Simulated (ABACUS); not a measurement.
**Geometry relaxation, with input and output: GaN (part 2 of 2)**

GaN (F-43m, 2 atoms in the cell); Kohn-Sham DFT of a periodic cell, PBE, SG15 ONCV 1.2 PBE, no spin polarisation (ABACUS 3.10.1); cutoff 1360.57 eV, 9×9×9 k-mesh, fermi-dirac of 0.05 eV. The structure derives from a Materials Project entry.

Geometry of the input (Å; fractional positions):
```
0.0000  2.2535  2.2535
2.2535  0.0000  2.2535
2.2535  2.2535  0.0000
Ga 0.0000  0.0000  0.0000
N  0.2500  0.2500  0.2500
```

Output, continued:
```
----------------------------------------------------------
 E_KohnSham     -151.2392137200      -2057.7150676318
 E_Harris       -151.2353211330      -2057.6621062693
 E_Fermi        0.8749870868         11.9048100564
----------------------------------------------------------

 LCAO ALGORITHM --------------- ION=   1  ELEC=   6--------------------------------

 Density error is 7.87273596351e-05
----------------------------------------------------------
     Energy           Rydberg                 eV
----------------------------------------------------------
 E_KohnSham     -151.2392137320      -2057.7150677952
 E_Harris       -151.2379618781      -2057.6980354490
 E_Fermi        0.8751130187         11.9065234481
----------------------------------------------------------

 LCAO ALGORITHM --------------- ION=   1  ELEC=   7--------------------------------

 Density error is 7.17581099729e-06
----------------------------------------------------------
     Energy           Rydberg                 eV
----------------------------------------------------------
 E_KohnSham     -151.2392137348      -2057.7150678326
 E_Harris       -151.2392793531      -2057.7159606159
 E_Fermi        0.8751338205         11.9068064711
----------------------------------------------------------

 LCAO ALGORITHM --------------- ION=   1  ELEC=   8--------------------------------

 Density error is 1.68711469943e-07
----------------------------------------------------------
     Energy           Rydberg                 eV
----------------------------------------------------------
 E_KohnSham     -151.2392137348      -2057.7150678331
 E_Harris       -151.2392095279      -2057.7150105953
 E_Fermi        0.8751329710         11.9067949138
----------------------------------------------------------

 LCAO ALGORITHM --------------- ION=   1  ELEC=   9--------------------------------

 Density error is 2.74309976121e-08
----------------------------------------------------------
     Energy           Rydberg                 eV
----------------------------------------------------------
 E_KohnSham     -151.2392137348      -2057.7150678331
 E_KS(sigma->0) -151.2392137348      -2057.7150678330
 E_Harris       -151.2392147878      -2057.7150821604
 E_band         0.8123395186         11.0524461635
 E_one_elec     -53.6168404336       -729.4945386543
 E_Hartree      42.3223217388        575.8247282368
 E_xc           -23.2703779272       -316.6097344234
 E_Ewald        -116.6743171127      -1587.4355229921
 E_entropy(-TS) -0.0000000000        -0.0000000000
 E_descf        0.0000000000         0.0000000000
 E_exx          0.0000000000         0.0000000000
 E_Fermi        0.8751330883         11.9067965094
----------------------------------------------------------

 charge density convergence is achieved
 final etot is -2057.7150678 eV
 EFERMI = 11.906796509 eV

 STATE ENERGY(eV) AND OCCUPATIONS    NSPIN == 1
[... levels at 35 further k points ...]

 correction force for each atom along direction 1 is 0.00216695
 correction force for each atom along direction 2 is 0.00189100
 correction force for each atom along direction 3 is 0.00612132
------------------------------------------------------------------------------------------
 TOTAL-FORCE (eV/Angstrom)
------------------------------------------------------------------------------------------
                       Ga1         0.0000000000         0.0000000000         0.0000000000
                        N1         0.0000000000         0.0000000000         0.0000000000
------------------------------------------------------------------------------------------

----------------------------------------------------------------
 TOTAL-STRESS (KBAR)
----------------------------------------------------------------
        76.8996988695         0.0000000000         0.0000000000
         0.0000000000        76.8996988695        -0.0000000000
         0.0000000000         0.0000000000        76.8996988695
----------------------------------------------------------------
 TOTAL-PRESSURE: 76.899699 KBAR

 Largest gradient in force is 0.000000 eV/A.
 Threshold is 0.005000 eV/A.

 Largest gradient in stress is 76.899699 kbar.
 Threshold is 1.000000 kbar.

 Relaxation is not converged yet!
CARTESIAN COORDINATES ( UNIT =       6.022426998500 Bohr ).
    atom                   x                   y                   z     mag                  vx                  vy                  vz
tauc_Ga1            0.0000000000        0.0000000000        0.0000000000  0.0000        0.0000000000        0.0000000000        0.0000000000
tauc_N1            0.3632632292        0.3632632292        0.3632632292  0.0000        0.0000000000        0.0000000000        0.0000000000

                          Volume (Bohr^3) = 167.532448
                             Volume (A^3) = 24.825718

 Lattice vectors: (Cartesian coordinate: in unit of a_0)
            +0.000000           +0.726526           +0.726526
            +0.726526           -0.000000           +0.726526
            +0.726526           +0.726526           +0.000000
 Reciprocal vectors: (Cartesian coordinate: in unit of 2 pi/a_0)
            -0.688206           +0.688206           +0.688206
            +0.688206           -0.688206           +0.688206
            +0.688206           +0.688206           -0.688206

 -------------------------------------------
 STEP OF RELAXATION : 2
 -------------------------------------------

[... set-up of the moved cell ...]

 LCAO ALGORITHM --------------- ION=   2  ELEC=   1--------------------------------

 Density error is 0.004696432553
----------------------------------------------------------
     Energy           Rydberg                 eV
----------------------------------------------------------
 E_KohnSham     -151.2394535350      -2057.7183304820
 E_Harris       -151.3418714715      -2059.1117979962
 E_Fermi        0.7595925681         10.3347870848
----------------------------------------------------------

[... 5 further cycles ...]
 LCAO ALGORITHM --------------- ION=   2  ELEC=   7--------------------------------

 Density error is 0.000000024276
----------------------------------------------------------
     Energy           Rydberg                 eV
----------------------------------------------------------
 E_KohnSham     -151.2396986258      -2057.7216651139
 E_KS(sigma->0) -151.2396986257      -2057.7216651118
 E_Harris       -151.2396988616      -2057.7216683220
 E_band         -0.6904934838        -9.3946458111
 E_one_elec     -58.4208166842       -794.8559887187
 E_Hartree      43.9013960236        597.3091360757
 E_xc           -23.1646051079       -315.1706213879
 E_Ewald        -113.5556728570      -1545.0041910789
 E_entropy(-TS) -0.0000000003        -0.0000000042
 E_descf        0.0000000000         0.0000000000
 E_exx          0.0000000000         0.0000000000
 E_Fermi        0.7535273241         10.2522652068
----------------------------------------------------------

 charge density convergence is achieved
 final etot is -2057.72166511390 eV
 EFERMI = 10.25226520676 eV

 STATE ENERGY(eV) AND OCCUPATIONS    NSPIN == 1
[... levels at 35 further k points ...]

 correction force for each atom along direction 1 is 0.004868
 correction force for each atom along direction 2 is 0.002421
 correction force for each atom along direction 3 is 0.007120
------------------------------------------------------------------------------------------
 TOTAL-FORCE (eV/Angstrom)
------------------------------------------------------------------------------------------
                       Ga1         0.0000000000         0.0000000000         0.0000000000
                        N1         0.0000000000         0.0000000000         0.0000000000
------------------------------------------------------------------------------------------

----------------------------------------------------------------
 TOTAL-STRESS (KBAR)
----------------------------------------------------------------
       -56.2105401053        -0.0000000000        -0.0000000000
        -0.0000000000       -56.2105401053        -0.0000000000
         0.0000000000         0.0000000000       -56.2105401053
----------------------------------------------------------------
 TOTAL-PRESSURE: -56.210540 KBAR

 Largest gradient in force is 0.000000 eV/A.
 Threshold is 0.005000 eV/A.

 Largest gradient in stress is 56.210540 kbar.
 Threshold is 1.000000 kbar.

 Relaxation is not converged yet!
CARTESIAN COORDINATES ( UNIT =       6.022426998500 Bohr ).
    atom                   x                   y                   z     mag                  vx                  vy                  vz
tauc_Ga1            0.0000000000        0.0000000000        0.0000000000  0.0000        0.0000000000        0.0000000000        0.0000000000
tauc_N1            0.3587210191        0.3587210191        0.3587210191  0.0000        0.0000000000        0.0000000000        0.0000000000

                          Volume (Bohr^3) = 161.326269
                             Volume (A^3) = 23.906058

 Lattice vectors: (Cartesian coordinate: in unit of a_0)
            +0.000000           +0.717442           +0.717442
            +0.717442           -0.000000           +0.717442
            +0.717442           +0.717442           +0.000000
 Reciprocal vectors: (Cartesian coordinate: in unit of 2 pi/a_0)
            -0.696920           +0.696920           +0.696920
            +0.696920           -0.696920           +0.696920
            +0.696920           +0.696920           -0.696920

 -------------------------------------------
 STEP OF RELAXATION : 3
 -------------------------------------------

[... set-up of the moved cell ...]

 LCAO ALGORITHM --------------- ION=   3  ELEC=   1--------------------------------

 Density error is 0.006860244516
----------------------------------------------------------
     Energy           Rydberg                 eV
----------------------------------------------------------
 E_KohnSham     -151.2404195626      -2057.7314739616
 E_Harris       -151.0878699312      -2055.6559297474
 E_Fermi        0.7954253389         10.8223169421
----------------------------------------------------------

[... 5 further cycles ...]
 LCAO ALGORITHM --------------- ION=   3  ELEC=   7--------------------------------

 Density error is 0.000000037576
----------------------------------------------------------
     Energy           Rydberg                 eV
----------------------------------------------------------
 E_KohnSham     -151.2409328525      -2057.7384576294
 E_KS(sigma->0) -151.2409328525      -2057.7384576293
 E_Harris       -151.2409328358      -2057.7384574024
 E_band         -0.0042319811        -0.0575790569
 E_one_elec     -56.2025639011       -764.6751112636
 E_Hartree      43.1679898821        587.3306336023
 E_xc           -23.2128172850       -315.8265817086
 E_Ewald        -114.9935415485      -1564.5673982592
 E_entropy(-TS) -0.0000000000        -0.0000000003
 E_descf        0.0000000000         0.0000000000
 E_exx          0.0000000000         0.0000000000
 E_Fermi        0.8066248634         10.9746942911
----------------------------------------------------------

 charge density convergence is achieved
 final etot is -2057.73845762944 eV
 EFERMI = 10.97469429108 eV

 STATE ENERGY(eV) AND OCCUPATIONS    NSPIN == 1
 1/35 kpoint (Cartesian) = 0.00000 0.00000 0.00000 (661 pws)
       1      -5.510701       0.002743
       2      -3.648748       0.002743
       3      -3.648748       0.002743
       4      -3.648748       0.002743
       5      -3.375266       0.002743
       6      -3.375266       0.002743
       7      10.056293       0.002743
       8      10.056293       0.002743
       9      10.056293       0.002743
      10      11.791579       0.000000
      11      20.114038       0.000000
      12      20.114038       0.000000
      13      20.114038       0.000000

 2/35 kpoint (Cartesian) = 0.07744 0.07744 0.07744 (665 pws)
       1      -5.449205       0.021948
       2      -3.634633       0.021948
       3      -3.634633       0.021948
       4      -3.588590       0.021948
       5      -3.376435       0.021948
       6      -3.376435       0.021948
       7       8.750698       0.021948
       8       9.922733       0.021948
       9       9.922733       0.021948
      10      12.779353       0.000000
      11      19.614368       0.000000
      12      20.298574       0.000000
      13      20.298574       0.000000

 3/35 kpoint (Cartesian) = 0.15487 0.15487 0.15487 (658 pws)
       1      -5.192631       0.021948
       2      -3.603961       0.021948
       3      -3.603961       0.021948
       4      -3.373761       0.021948
       5      -3.373761       0.021948
       6      -3.334439       0.021948
       7       6.745674       0.021948
       8       9.615014       0.021948
       9       9.615014       0.021948
      10      13.861814       0.000000
      11      18.954389       0.000000
      12      20.539804       0.000000
      13      20.539804       0.000000

 4/35 kpoint (Cartesian) = 0.23231 0.23231 0.23231 (650 pws)
       1      -4.983195       0.021948
       2      -3.581071       0.021948
       3      -3.581071       0.021948
       4      -3.357701       0.021948
       5      -3.357701       0.021948
       6      -2.767837       0.021948
       7       4.802314       0.021948
       8       9.307476       0.021948
       9       9.307476       0.021948
      10      14.418257       0.000000
      11      18.759648       0.000000
      12      20.419506       0.000000
      13      20.419506       0.000000

 5/35 kpoint (Cartesian) = 0.30974 0.30974 0.30974 (652 pws)
       1      -4.902918       0.021948
       2      -3.573929       0.021948
       3      -3.573929       0.021948
       4      -3.338801       0.021948
       5      -3.338801       0.021948
       6      -2.128624       0.021948
       7       3.438644       0.021948
       8       9.126042       0.021948
       9       9.126042       0.021948
      10      14.577243       0.000000
      11      18.817701       0.000000
      12      20.190347       0.000000
      13      20.190347       0.000000

 6/35 kpoint (Cartesian) = 0.00000 0.00000 0.15487 (666 pws)
       1      -5.413841       0.016461
       2      -3.621611       0.016461
       3      -3.621611       0.016461
       4      -3.586957       0.016461
       5      -3.384401       0.016461
       6      -3.367442       0.016461
       7       8.746205       0.016461
       8       9.679176       0.016461
       9       9.679176       0.016461
      10      13.097189       0.000000
      11      19.121596       0.000000
      12      20.544586       0.000000
      13      20.544586       0.000000

[... levels at 29 further k points ...]

 correction force for each atom along direction 1 is 0.003608
 correction force for each atom along direction 2 is 0.002117
 correction force for each atom along direction 3 is 0.006579
------------------------------------------------------------------------------------------
 TOTAL-FORCE (eV/Angstrom)
------------------------------------------------------------------------------------------
                       Ga1         0.0000000000         0.0000000000         0.0000000000
                        N1         0.0000000000         0.0000000000         0.0000000000
------------------------------------------------------------------------------------------

----------------------------------------------------------------
 TOTAL-STRESS (KBAR)
----------------------------------------------------------------
        -0.4354285954         0.0000000000         0.0000000000
        -0.0000000000        -0.4354285954        -0.0000000000
         0.0000000000        -0.0000000000        -0.4354285954
----------------------------------------------------------------
 TOTAL-PRESSURE: -0.435429 KBAR

 Largest gradient in force is 0.000000 eV/A.
 Threshold is 0.005000 eV/A.

 Largest gradient in stress is 0.435429 kbar.
 Threshold is 1.000000 kbar.

 Relaxation is converged!

 --------------------------------------------
 !FINAL_ETOT_IS -2057.7384576294361977 eV
 --------------------------------------------
```

Trajectory as extended XYZ (Å, eV, eV/Å), 3 frames, from step=0 to step=2:
```
2
Lattice="0.0000 2.2535 2.2535 2.2535 0.0000 2.2535 2.2535 2.2535 0.0000" Properties=species:S:1:pos:R:3:forces:R:3 step=0 energy=-2057.71507 pressure_GPa=7.69
Ga    0.0000    0.0000    0.0000    0.0000   0.0000   0.0000
N     1.1267    1.1267    1.1267    0.0000   0.0000   0.0000
2
Lattice="0.0000 2.3154 2.3154 2.3154 -0.0000 2.3154 2.3154 2.3154 0.0000" Properties=species:S:1:pos:R:3:forces:R:3 step=1 energy=-2057.72167 pressure_GPa=-5.62
Ga    0.0000    0.0000    0.0000    0.0000   0.0000   0.0000
N     1.1577    1.1577    1.1577    0.0000   0.0000   0.0000
2
Lattice="0.0000 2.2864 2.2864 2.2864 -0.0000 2.2864 2.2864 2.2864 0.0000" Properties=species:S:1:pos:R:3:forces:R:3 step=2 energy=-2057.73846 pressure_GPa=-0.04
Ga    0.0000    0.0000    0.0000    0.0000   0.0000   0.0000
N     1.1432    1.1432    1.1432    0.0000   0.0000   0.0000
```

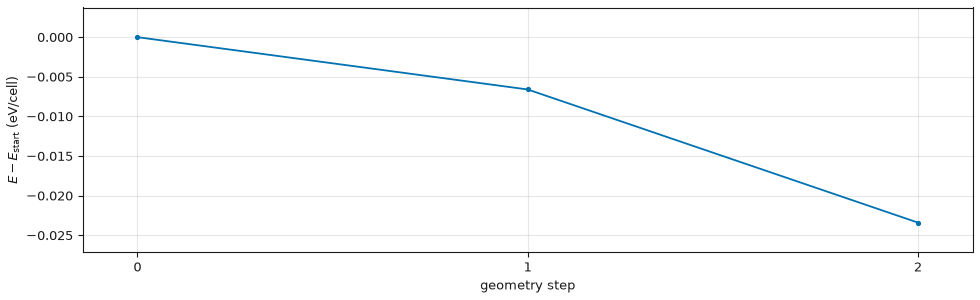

Progress of the relaxation, step by step (steps are counted from 0).

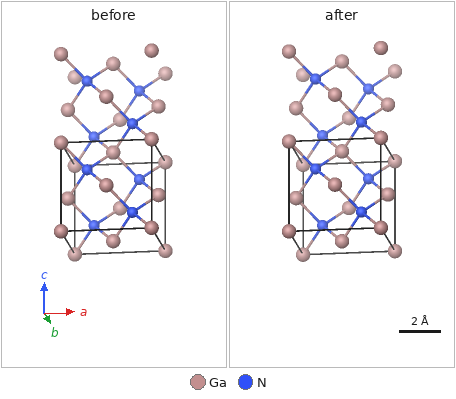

Before (left) and after (right) the relaxation, at one scale (ball-and-stick view of the cell 4 times as large as that of the calculation, set on its symmetry axes, repeated 1 × 1 × 2, seen at an oblique angle). The atoms keep their places relative to the cell (all moves are under 0.005 Å). The volume changes by +4.4 %, with a = b = c 4.507 → 4.573 Å (+1.5 %). Among the contacts that change: Ga1–N2 1.952 → 1.980 Å. The space group stays F-43m (No. 216). After 2 geometry steps the energy has fallen by 23.4 meV per cell of the calculation. All forces vanish by symmetry, so only the cell relaxes. Pressure: 7.69 GPa at the start and −0.04 GPa at the end. (Atoms are counted from 1 in the order of the input.)

Key numbers:

| quantity | value |
| --- | --- |
| outcome | converged |
| space group (tolerance 0.01 Å) | F-43m (216) |
| electrons treated | 18 |
| free energy | −2057.7385 eV |
| Fermi energy | 10.975 eV |
| pressure | −0.04 GPa |
| final volume | 23.91 Å³ |
| largest force (length of the vector) at the end | under 0.001 eV/Å |
| final cell | a = 3.234 Å, b = 3.234 Å, c = 3.234 Å, α = 60.00°, β = 60.00°, γ = 60.00° |
| hardware | 4 threads of AMD EPYC (Zen 5), 16 GiB of memory available, shared host |

Notes:

Points of doubt noted for this run: home made orbitals.
